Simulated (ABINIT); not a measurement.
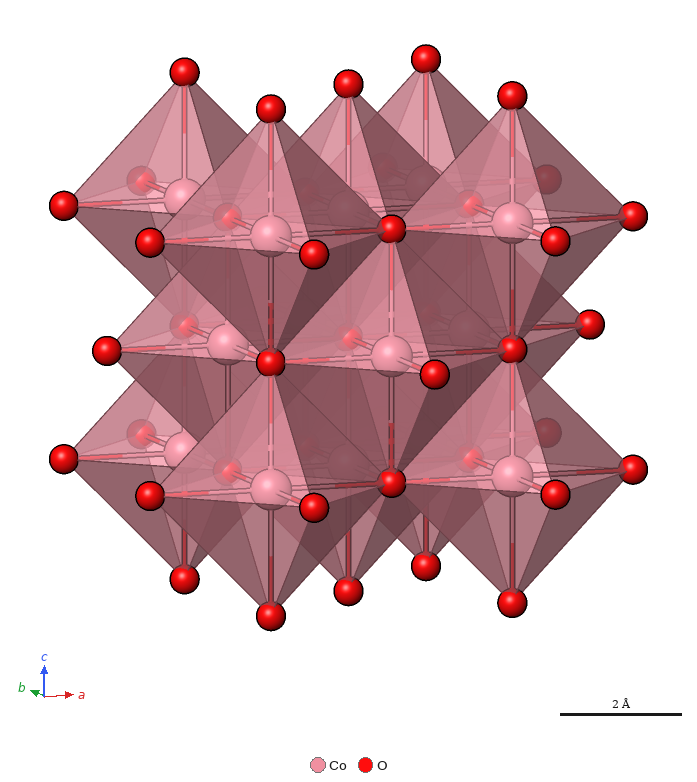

Figure 1. The input geometry (polyhedral view of the cell 4 times as large as that of the calculation, set on its symmetry axes, seen slightly off an axis; polyhedra are completed across the faces of the cell). An atom can appear more than once, as a periodic image.

**Geometry relaxation of CoO (part 1 of 3)**

The run: geometry relaxation of CoO (2 atoms in the cell). Method and program: Kohn-Sham DFT of a periodic cell, PBE, JTH PAW PBE v2.0, spin-polarised (ABINIT 10.8.3).

The structure derives from an entry of the Crystallography Open Database.

Output:
```
.Version 10.8.3 of ABINIT
 Symmetries : space group Fm -3 m (#225); Bravais cF (face-center cubic)
================================================================================
 Values of the parameters that define the memory need of the present run
     intxc =       0    ionmov =       2      iscf =      17    lmnmax =      18
     lnmax =       6     mgfft =      30  mpssoang =       3    mqgrid =    3001
     natom =       2  nloc_mem =       2    nspden =       2   nspinor =       1
    nsppol =       2      nsym =      48    n1xccc =       1    ntypat =       2
    occopt =       3   xclevel =       2
       mpw =        1051          nfft =       27000          nkpt =          20
 PAW method is used; the additional fine FFT grid is defined by:
   mgfftf=        40    nfftf =     64000
================================================================================
================================================================================

--------------------------------------------------------------------------------
------------- Echo of variables that govern the present computation ------------
--------------------------------------------------------------------------------
 -outvars: echo values of preprocessed input variables --------
            acell      1.0000000000E+00  1.0000000000E+00  1.0000000000E+00 Bohr
              amu      5.89332000E+01  1.59994000E+01
          chkprim           0
      chksymtnons           0
          dilatmx      1.08000000E+00
             ecut      2.60000000E+01 Hartree
           ecutsm      5.00000000E-01 Hartree
           enunit           1
           ionmov           2
              ixc          11
         kptrlatt        7    0    0      0    7    0      0    0    7
          kptrlen      3.98746829E+01
            natom           2
            nband          16
            ngfft          30      30      30
          ngfftdg          40      40      40
             nkpt          20
           nspden           2
           nsppol           2
            nstep         100
             nsym          48
            ntime          60
           ntypat           2
           occopt           3
          optcell           2
        pawecutdg      4.80000000E+01 Hartree
         pawxcdev           0
           prtden           0
        prtebands           0
           prteig           0
            prtwf           0
            rprim      0.0000000000E+00  4.0279512346E+00  4.0279512346E+00
                       4.0279512346E+00  0.0000000000E+00  4.0279512346E+00
                       4.0279512346E+00  4.0279512346E+00  0.0000000000E+00
          spgroup         225
           spinat      0.0000000000E+00  0.0000000000E+00  2.0000000000E+00
                       0.0000000000E+00  0.0000000000E+00  0.0000000000E+00
        strtarget     -1.69946500E-04 -1.69946500E-04 -1.69946500E-04
                       0.00000000E+00  0.00000000E+00  0.00000000E+00
           tolmxf      1.00000000E-04
           tolsym      1.00000000E-06
           tolvrs      1.00000000E-09
           tsmear      1.83747000E-03 Hartree
            typat      1  2
           useylm           1
           xangst      0.0000000000E+00  0.0000000000E+00  0.0000000000E+00
                       2.1314999985E+00  2.1314999985E+00  2.1314999985E+00
            xcart      0.0000000000E+00  0.0000000000E+00  0.0000000000E+00
                       4.0279512346E+00  4.0279512346E+00  4.0279512346E+00
             xred      0.0000000000E+00  0.0000000000E+00  0.0000000000E+00
                       5.0000000000E-01  5.0000000000E-01  5.0000000000E-01
            znucl       27.00000    8.00000

================================================================================

 chkinp: Checking input parameters for consistency.

================================================================================
== DATASET  1 ==================================================================

--- !DatasetInfo
iteration_state: {dtset: 1, }
dimensions: {natom: 2, nkpt: 20, mband: 16, nsppol: 2, nspinor: 1, nspden: 2, mpw: 1051, }
cutoff_energies: {ecut:  26.0, pawecutdg:  48.0, }
electrons: {nelect:   2.30000000E+01, charge:   0.00000000E+00, occopt:   3.00000000E+00, tsmear:   1.83747000E-03, }
meta: {optdriver: 0, ionmov: 2, optcell: 2, iscf: 17, paral_kgb: 0, }
...

 Exchange-correlation functional for the present dataset will be:
  GGA: Perdew-Burke-Ernzerhof functional - ixc=11
  J.P.Perdew, K.Burke, M.Ernzerhof, PRL 77, 3865 (1996)

 Real(R)+Recip(G) space primitive vectors, cartesian coordinates (Bohr,Bohr^-1):
 R(1)=  0.0000000  4.0279512  4.0279512  G(1)= -0.1241326  0.1241326  0.1241326
 R(2)=  4.0279512  0.0000000  4.0279512  G(2)=  0.1241326 -0.1241326  0.1241326
 R(3)=  4.0279512  4.0279512  0.0000000  G(3)=  0.1241326  0.1241326 -0.1241326
 Unit cell volume ucvol=  1.3070211E+02 bohr^3
 Angles (23,13,12)=  6.00000000E+01  6.00000000E+01  6.00000000E+01 degrees

 Coarse grid specifications (used for wave-functions):

 getcut: wavevector=  0.0000  0.0000  0.0000  ngfft=  30  30  30
         ecut(hartree)=     30.326   => boxcut(ratio)=   2.12681

 Fine grid specifications (used for densities):

 getcut: wavevector=  0.0000  0.0000  0.0000  ngfft=  40  40  40
         ecut(hartree)=     55.987   => boxcut(ratio)=   2.08474

--- Pseudopotential description ------------------------------------------------
- pspini: atom type   1  psp file is ./Co.GGA_PBE-JTH.xml
 Pseudopotential format is: paw10
 basis_size (lnmax)=  6 (lmn_size= 18), orbitals=   0   0   1   1   2   2
 Spheres core radius: rc_sph= 2.10903434
 Shapefunction is SIN type: shapef(r)=[sin(pi*r/rshp)/(pi*r/rshp)]**2
 Radius for shape functions =  1.60384542
 Compensation charge density is not taken into account in XC energy/potential

- pspini: atom type   2  psp file is ./O.GGA_PBE-JTH.xml
 Pseudopotential format is: paw10
 basis_size (lnmax)=  4 (lmn_size=  8), orbitals=   0   0   1   1
 Spheres core radius: rc_sph= 1.41465230
 Shapefunction is SIN type: shapef(r)=[sin(pi*r/rshp)/(pi*r/rshp)]**2
 Radius for shape functions =  1.20231231
 Compensation charge density is not taken into account in XC energy/potential

   4.53385745E+02                                ecore*ucvol(ha*bohr**3)
--------------------------------------------------------------------------------

================================================================================

=== [ionmov= 2] Broyden-Fletcher-Goldfarb-Shanno method (forces)
================================================================================

--- Iteration: ( 1/60) Internal Cycle: (1/1)
--------------------------------------------------------------------------------

---SELF-CONSISTENT-FIELD CONVERGENCE--------------------------------------------

--- !BeginCycle
iteration_state: {dtset: 1, itime: 1, icycle: 1, }
solver: {iscf: 17, nstep: 100, nline: 4, wfoptalg: 10, }
tolerances: {tolvrs: 1.00E-09, }
...

     iter   Etot(hartree)      deltaE(h)  residm     nres2   difmagsph maxmagsph
 ETOT  1  -159.18028685281    -1.592E+02 2.610E+01 1.106E+02 6.181E-01 6.181E-01
 ETOT  2  -162.56588126421    -3.386E+00 3.030E-01 1.564E+02 1.430E-02 6.324E-01
 ETOT  3  -162.54106524887     2.482E-02 4.410E-01 4.332E+01 1.080E+00 1.713E+00
 ETOT  4  -162.50636778294     3.470E-02 1.581E-01 6.246E+00 1.621E-01 1.550E+00
 ETOT  5  -162.51054618313    -4.178E-03 2.622E-02 2.214E+00 1.138E-01 1.664E+00
 ETOT  6  -162.51240534428    -1.859E-03 5.946E-04 3.840E+00 3.414E-01 2.006E+00
 ETOT  7  -162.51676833060    -4.363E-03 9.171E-04 7.183E+00 2.854E-01 2.291E+00
 ETOT  8  -162.51929891779    -2.531E-03 2.577E-03 4.512E+00 2.498E-01 2.541E+00
 ETOT  9  -162.51800534739     1.294E-03 2.199E-04 1.969E+00 8.934E-02 2.451E+00
 ETOT 10  -162.51740685940     5.985E-04 4.556E-04 4.679E-01 6.235E-02 2.389E+00
 ETOT 11  -162.51788411262    -4.773E-04 5.765E-04 8.095E-02 1.605E-01 2.550E+00
 ETOT 12  -162.51792024050    -3.613E-05 5.269E-05 1.094E-01 1.393E-02 2.536E+00
 ETOT 13  -162.51793970190    -1.946E-05 8.575E-05 1.188E-01 3.430E-03 2.532E+00
 ETOT 14  -162.51796846084    -2.876E-05 6.267E-04 1.668E-01 5.996E-02 2.592E+00
 ETOT 15  -162.51827441172    -3.060E-04 1.388E-04 6.501E-01 6.654E-03 2.585E+00
 ETOT 16  -162.51809368475     1.807E-04 4.971E-05 3.130E-01 8.976E-03 2.594E+00
 ETOT 17  -162.51796579050     1.279E-04 1.377E-04 2.191E-02 5.458E-02 2.540E+00
 ETOT 18  -162.51796869437    -2.904E-06 7.926E-05 1.953E-02 3.292E-02 2.573E+00
 ETOT 19  -162.51796190873     6.786E-06 9.991E-06 6.369E-03 2.943E-03 2.570E+00
 ETOT 20  -162.51795999380     1.915E-06 4.958E-05 2.775E-04 1.729E-03 2.570E+00
 ETOT 21  -162.51796003224    -3.844E-08 3.481E-05 6.843E-05 1.441E-03 2.571E+00
 ETOT 22  -162.51796000735     2.489E-08 7.250E-05 1.033E-05 3.967E-04 2.572E+00
 ETOT 23  -162.51796001721    -9.857E-09 3.185E-05 1.373E-06 5.233E-04 2.572E+00
 ETOT 24  -162.51796001820    -9.850E-10 4.782E-05 2.397E-07 1.425E-05 2.572E+00
 ETOT 25  -162.51796001810     9.726E-11 3.544E-05 4.153E-09 3.474E-05 2.572E+00
 ETOT 26  -162.51796001812    -2.007E-11 4.496E-05 2.783E-09 5.490E-06 2.572E+00
 ETOT 27  -162.51796001812    -1.421E-12 3.353E-05 1.417E-09 5.023E-06 2.572E+00
 ETOT 28  -162.51796001812    -6.253E-13 4.252E-05 1.752E-11 2.397E-06 2.572E+00

 At SCF step   28       nres2   =  1.75E-11 < tolvrs=  1.00E-09 =>converged.

 Cartesian components of stress tensor (hartree/bohr^3)
  sigma(1 1)=  6.14139571E-05  sigma(3 2)=  0.00000000E+00
  sigma(2 2)=  6.14139571E-05  sigma(3 1)=  0.00000000E+00
  sigma(3 3)=  6.14139571E-05  sigma(2 1)=  0.00000000E+00

--- !ResultsGS
iteration_state: {dtset: 1, itime: 1, icycle: 1, }
comment   : Summary of ground state results
lattice_vectors:
- [  0.0000000,   4.0279512,   4.0279512, ]
- [  4.0279512,   0.0000000,   4.0279512, ]
- [  4.0279512,   4.0279512,   0.0000000, ]
lattice_lengths: [   5.69638,    5.69638,    5.69638, ]
lattice_angles: [ 60.000,  60.000,  60.000, ] # degrees, (23, 13, 12)
lattice_volume:   1.3070211E+02
convergence: {deltae: -6.253E-13, res2:  1.752E-11, residm:  4.252E-05, diffor: null, }
etotal    :  -1.62517960E+02
entropy   :   0.00000000E+00
fermie    :   3.80818772E-01
cartesian_stress_tensor: # hartree/bohr^3
- [  6.14139571E-05,   0.00000000E+00,   0.00000000E+00, ]
- [  0.00000000E+00,   6.14139571E-05,   0.00000000E+00, ]
- [  0.00000000E+00,   0.00000000E+00,   6.14139571E-05, ]
pressure_GPa:  -1.8069E+00
xred      :
- [  0.0000E+00,   0.0000E+00,   0.0000E+00, Co]
- [  5.0000E-01,   5.0000E-01,   5.0000E-01,  O]
cartesian_forces: # hartree/bohr
- [ -0.00000000E+00,  -0.00000000E+00,  -0.00000000E+00, ]
- [ -0.00000000E+00,  -0.00000000E+00,  -0.00000000E+00, ]
force_length_stats: {min:   0.00000000E+00, max:   0.00000000E+00, mean:   0.00000000E+00, }
...

 Integrated electronic and magnetization densities in atomic spheres:
 ------------------------------------------------------------------------------------------------------------
 Radius=ratsph(iatom), smearing ratsm=  0.0000. Diff(up-dn)=approximate z local magnetic moment.
    Atom    Radius    up_density   dn_density  Total(up+dn)  Diff(up-dn)
    1 Co   2.10903     8.915108     6.342926     15.258034     2.572181
    2  O   1.41465     2.398736     2.114406      4.513142     0.284330
 ------------------------------------------------------------------------------------------------------------
  Sum:                11.313844     8.457332     19.771176     2.856512
 Total magnetization (from the atomic spheres):                2.856512
 Total magnetization (exact up - dn):                          2.924429

---OUTPUT-----------------------------------------------------------------------

 Cartesian coordinates (xcart) [bohr]
  0.00000000000000E+00  0.00000000000000E+00  0.00000000000000E+00
  4.02795123460000E+00  4.02795123460000E+00  4.02795123460000E+00
 Reduced coordinates (xred)
  0.00000000000000E+00  0.00000000000000E+00  0.00000000000000E+00
  5.00000000000000E-01  5.00000000000000E-01  5.00000000000000E-01
 Cartesian forces (fcart) [Ha/bohr]; max,rms= 0.00000E+00 0.00000E+00 (free atoms)
 -0.00000000000000E+00 -0.00000000000000E+00 -0.00000000000000E+00
 -0.00000000000000E+00 -0.00000000000000E+00 -0.00000000000000E+00
 Gradient of E wrt nuclear positions in reduced coordinates (gred)
  0.00000000000000E+00  0.00000000000000E+00  0.00000000000000E+00
  0.00000000000000E+00  0.00000000000000E+00  0.00000000000000E+00
 Scale of Primitive Cell (acell) [bohr]
  1.00000000000000E+00  1.00000000000000E+00  1.00000000000000E+00
 Real space primitive translations (rprimd) [bohr]
  0.00000000000000E+00  4.02795123460000E+00  4.02795123460000E+00
  4.02795123460000E+00  0.00000000000000E+00  4.02795123460000E+00
  4.02795123460000E+00  4.02795123460000E+00  0.00000000000000E+00
 Unitary Cell Volume (ucvol) [Bohr^3]=  1.30702112712983E+02
 Angles (23,13,12)= [degrees]
  6.00000000000000E+01  6.00000000000000E+01  6.00000000000000E+01
 Lengths [Bohr]
  5.69638326454877E+00  5.69638326454877E+00  5.69638326454877E+00
 Stress tensor in cartesian coordinates (strten) [Ha/bohr^3]
  6.14139571498661E-05  0.00000000000000E+00  0.00000000000000E+00
  0.00000000000000E+00  6.14139571498556E-05  0.00000000000000E+00
  0.00000000000000E+00  0.00000000000000E+00  6.14139571498487E-05
 Total energy (etotal) [Ha]= -1.62517960018121E+02

--- Iteration: ( 2/60) Internal Cycle: (1/1)
--------------------------------------------------------------------------------

---SELF-CONSISTENT-FIELD CONVERGENCE--------------------------------------------

--- !BeginCycle
iteration_state: {dtset: 1, itime: 2, icycle: 1, }
solver: {iscf: 17, nstep: 100, nline: 4, wfoptalg: 10, }
tolerances: {tolvrs: 1.00E-09, }
...
```

The command was `abinit run.abi > log 2>&1`.
